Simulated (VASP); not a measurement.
## Energy of Sb along an even scaling of the cell

System: Sb (1 atom in the cell).
Method: Kohn-Sham DFT of a periodic cell, PBEsol, VASP PAW PBE potentials, recommended, no spin polarisation (VASP 6.6.1).

The 7 runs differ only in the geometry, by an even scaling of the cell at fixed fractional positions. The structure derives from an entry of the Crystallography Open Database.

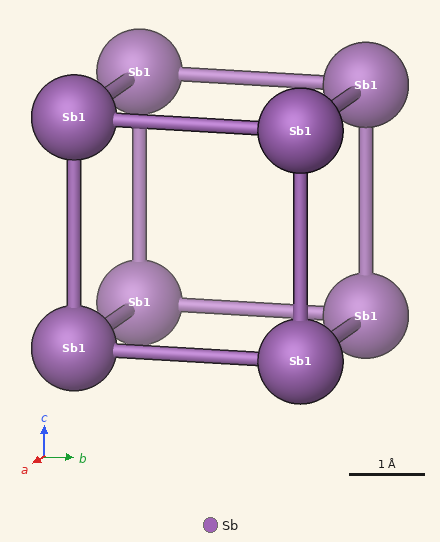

Figure 1. The structure of run 4 (ball-and-stick view of the cell of the calculation, seen slightly off an axis; atoms are numbered from 1 in the order of the input).

### INCAR of run 4
```
SYSTEM = Sb
PREC     = Accurate       ! precision mode
ENCUT    = 520            ! plane-wave cutoff, eV
EDIFF    = 1E-7           ! SCF threshold, eV
ISMEAR   = -1             ! smearing method
SIGMA    = 0.05           ! smearing width, eV
LREAL    = .FALSE.        ! projectors in reciprocal space
LASPH    = .TRUE.         ! aspherical terms in the spheres
NELM     = 80             ! most SCF steps
ALGO     = Normal         ! electronic algorithm
ISIF     = 2              ! what is computed and relaxed
LWAVE    = .FALSE.        ! write WAVECAR
LCHARG   = .FALSE.        ! write CHGCAR
GGA      = PS             ! functional
NBANDS   = 8              ! bands
```

### KPOINTS of run 4
```
Automatic mesh
0
G
  8 8 8
  0 0 0
```

### POSCAR of run 4
```
Sb
1.0
    3.1600000000      0.0000000000      0.0000000000
    0.0000000000      3.1600000000      0.0000000000
    0.0000000000      0.0000000000      3.1600000000
Sb
1
Direct
    0.0000000000      0.0000000000      0.0000000000
```

Command:
```bash
cat potpaw_PBE.64/Sb/POTCAR > POTCAR
mpirun -np 1 vasp_std > vasp.out
```

Run 2 differs from it as follows:
```diff
-    3.1600000000      0.0000000000      0.0000000000
-    0.0000000000      3.1600000000      0.0000000000
-    0.0000000000      0.0000000000      3.1600000000
+    3.1172920620      0.0000000000      0.0000000000
+    0.0000000000      3.1172920620      0.0000000000
+    0.0000000000      0.0000000000      3.1172920620
```

### Results, with one run withheld

```tsv
run	volume per atom (Å³)	free energy per atom, from the lowest run given (meV)	pressure (GPa)
1	29.661	0.00	−1.52
2	30.292	?	?
3	30.923	21.00	−3.72
4	31.554	37.48	−4.63
5	32.186	57.31	−5.43
6	32.817	80.09	−6.13
7	33.448	105.45	−6.74
```

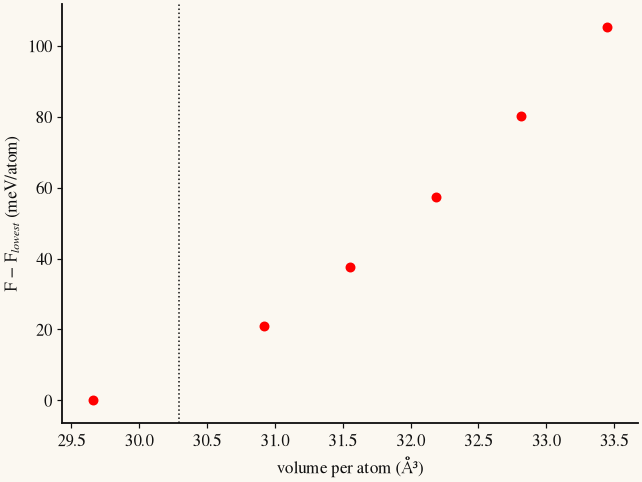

Figure 2. Free energy per atom of the runs given; the dotted line marks run 2.

What should run 2 give?

A cubic polynomial in V^(−2/3) (the Birch–Murnaghan form), fitted to the 6 runs given, misses them by at most 0.01 meV per atom. With x = V^(−2/3) − 0.09979 Å⁻², it reads F = 42.455 − 14426 x + 1.1044e+06 x² + 4.3679e+06 x³ (meV per atom). At run 2 it gives 8.35 meV per atom, and the run itself gives 8.34. The slope of the fit gives a pressure −dF/dV of −2.69 GPa there, and the run prints −2.69 GPa. The fit has no minimum inside this range.

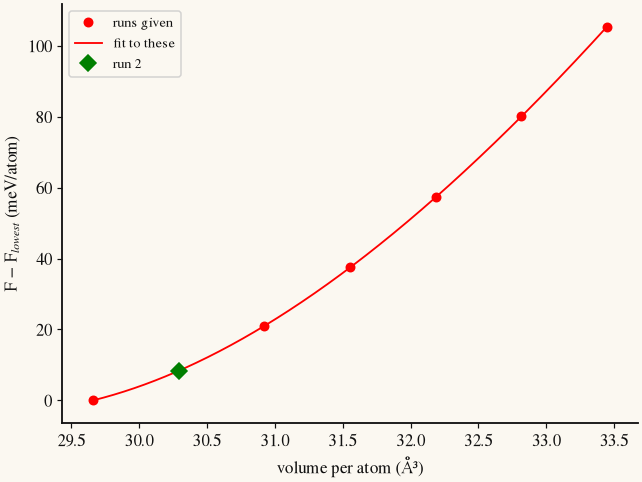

Figure 3. The fit and the withheld run.

### OSZICAR and lines of OUTCAR (run 2)
```
N       E                     dE             d eps       ncg     rms          rms(c)
DAV:   1     0.500903635968E+01    0.50090E+01   -0.16330E+03   560   0.403E+02
DAV:   2    -0.440225168015E+01   -0.94113E+01   -0.89853E+01   792   0.508E+01
DAV:   3    -0.450797007086E+01   -0.10572E+00   -0.10566E+00   680   0.626E+00
DAV:   4    -0.450840036699E+01   -0.43030E-03   -0.43029E-03   792   0.491E-01
DAV:   5    -0.450840257745E+01   -0.22105E-05   -0.22109E-05   744   0.224E-02    0.179E+00
DAV:   6    -0.450755669768E+01    0.84588E-03   -0.44169E-04   736   0.131E-01    0.106E+00
DAV:   7    -0.450691802298E+01    0.63867E-03   -0.10714E-03   608   0.198E-01    0.590E-02
DAV:   8    -0.450692469569E+01   -0.66727E-05   -0.29289E-05   768   0.369E-02    0.494E-03
DAV:   9    -0.450692547722E+01   -0.78153E-06   -0.67505E-07   728   0.584E-03    0.152E-03
DAV:  10    -0.450692534201E+01    0.13521E-06   -0.15205E-07   744   0.207E-03    0.292E-04
DAV:  11    -0.450692537714E+01   -0.35133E-07   -0.16218E-09   440   0.266E-04
   1 F= -.45069254E+01 E0= -.45033313E+01  d E =-.718814E-02
[... from OUTCAR:]
  free energy    TOTEN  =        -4.50692538 eV
  energy without entropy =       -4.49973723  energy(sigma->0) =       -4.50333131
 E-fermi :   6.7336     XC(G=0):  -9.6910     alpha+bet :-11.8179
  free  energy   TOTEN  =        -4.5069253771 eV
  energy  without entropy=       -4.4997372338  energy(sigma->0) =       -4.50333131
```

Wall time of the runs: PBEsol single point, 4.2 s; PBEsol equation of state (5 runs), 4.1 to 5.1 s each. They ran on one MPI rank of Intel Xeon Platinum 8259CL (Skylake/Cascade Lake). The times give a sense of scale, and aren't a controlled comparison. The hosts were shared with other jobs.
